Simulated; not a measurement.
B3HN3 (slab)

Input file:

```
crystal:
  lattice:
    - [2.5061138137, 0.0, 0.0]
    - [-1.2530569069, 2.1703582275, 0.0]
    - [0.0, 0.0, 25.5926876598]
  atoms:
    - { symbol: B, position: [0.6666666667, 0.3333333333, 0.3321261179] }
    - { symbol: "N", position: [0.3333333333, 0.6666666667, 0.3322402185] }
    - { symbol: B, position: [0.3333333333, 0.6666666667, 0.4620997201] }
    - { symbol: "N", position: [0.0, 0.0, 0.4621445588] }
    - { symbol: B, position: [0.0, 0.0, 0.5919331885] }
    - { symbol: "N", position: [0.6666666667, 0.3333333333, 0.5920079078] }
    - { symbol: H, position: [0.8333333333, 0.6666666667, 0.6271742026], spin: 1.0 }
basis:
  ecutwfc: 420
kpoints:
  mp_grid: { grid: [12, 12, 1] }
hamiltonian:
  xc: pbe
  dispersion: d3bj
scf:
  occupations: { method: gaussian, width: 0.05 }
output:
  forces: true
  eigenvalues: true
  populations: true
  write_density: true
  write_potential: true
  elf: true
  volumetric_format: npy
magnetization:
  spin_polarized: true
relax:
  adjacent_minimum: "off"
  f_tol: 0.03
  max_steps: 70
  constraints: [{ sites: [0, 1] }]
efield:
  axis: 3
  dipole_correction: true
  ramp_width: 0.04
```

Run with:

```sh
dft run input.yaml --threads 1 --pin off --max-ram 2560MiB --backend cpu --events-out ev --progress --plain --runs-dir out
```

The fields are those of the relaxed geometry.

The program warned that a starting moment wasn't kept; spin-polarised.

Computed with an electronic-structure code, DFT PBE+D3(BJ), scalar-relativistic, plane waves, PAW.

In a PAW calculation such maps are meaningful between the atoms, not at the nuclei.

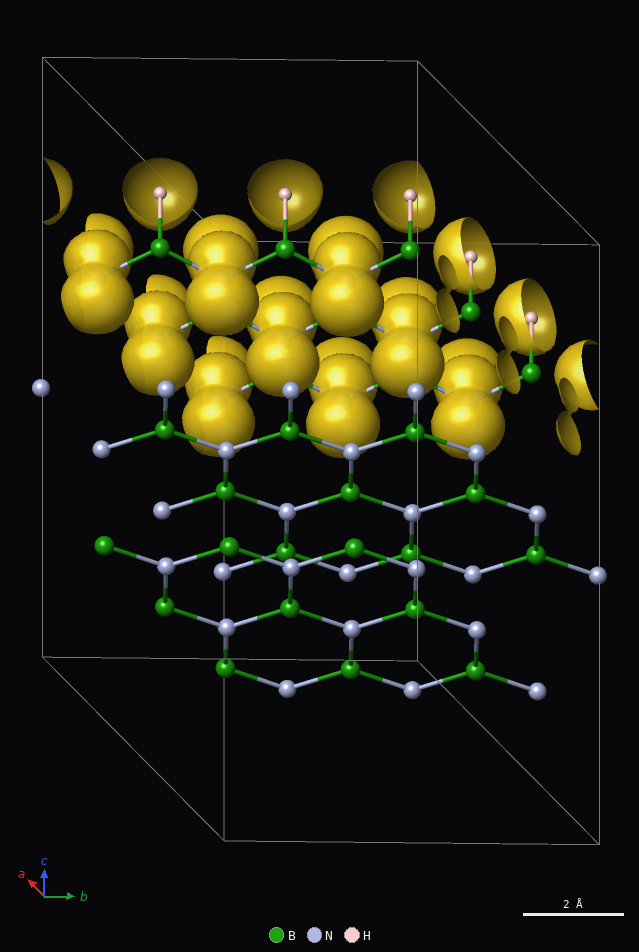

Figure 1. Isosurfaces of the spin density (up minus down) at +0.05 (yellow) and −0.05 e/Å³ (cyan), seen at an oblique angle. Sticks mark near contacts.

### Which atoms carry the moments, and with what signs?

The largest spin moments sit on N: +0.3 μB in one cell of 7 atoms, with smaller moments on H (up to +0.18 μB): with much of the spin spread outside that site. The cell of the calculation (7 atoms) carries 1.0 μB of net spin moment. Only one sign reaches the isovalue.

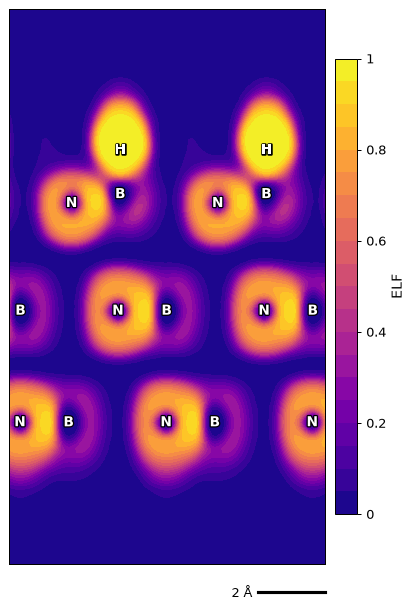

Figure 2. Electron localisation function on the (110) plane of the calculation cell, a cut from vacuum to vacuum.

### Describe what can be read from this map.

- Atoms in the plane: B, N and H.
- B–H (1.32 Å): the ELF climbs to about 1 towards the hydrogen, as it does in any bond to H.
- B–N (1.45 Å): the ELF peaks at about 0.95 between the atoms.
- The ELF also peaks beside N, away from the bonds: non-bonding electrons, paired or unpaired.

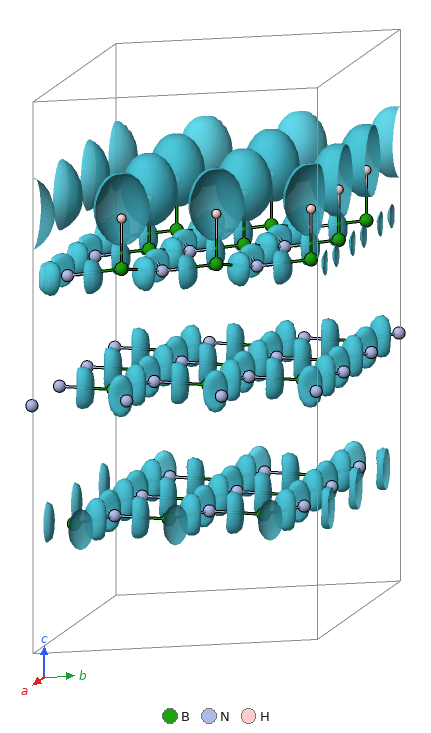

Figure 3. Isosurface of the ELF at 0.85 (cyan), seen slightly off an axis. Core shells and regions of very low density are left out. Sticks mark near contacts.

### What do the ELF domains correspond to?

At this value the surface marks out nine regions between bonded B–N atoms and one region around a hydrogen nucleus, counted in one cell of 7 atoms. Counts are for one cell; the picture repeats the cell along the surface.

### Does the calculation give a band gap?

It is gapless in this calculation (a metal or semimetal).

Run time: the PBE+D3(BJ) relaxation behind this (7 atoms in its input) took 9.3 min on one thread of Arm Neoverse V1, with a peak memory of 0.51 GiB. The host was shared with other jobs. The program was a development build.
